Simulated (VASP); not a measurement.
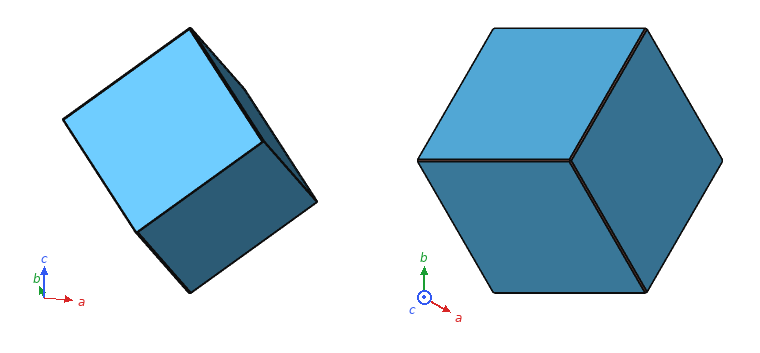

Two views of one computed crystal shape (BFDH rule; symmetry-equivalent faces share a colour; the right view looks down the c axis). A face and its opposite count as equivalent. Forms under 0.4 % of the area are left out.

What symmetry does this shape have?

Answer. Trigonal, Laue class -3m. A BFDH shape is always centrosymmetric and shows few forms, so it can't tell the point group within that class, and the other Laue class of the same system could look alike. It was computed for LiPb in R-3m, with forms {101} and {012}.

Origin: an entry of the Crystallography Open Database, as set up for an electronic-structure calculation.

Timing: the PBE single point behind this (2 atoms in its input) took 52 s on one MPI rank of Intel Xeon Platinum 8375C (Ice Lake). The command was `mpirun -np 1 vasp_std > vasp.out`. The host was shared with other jobs.
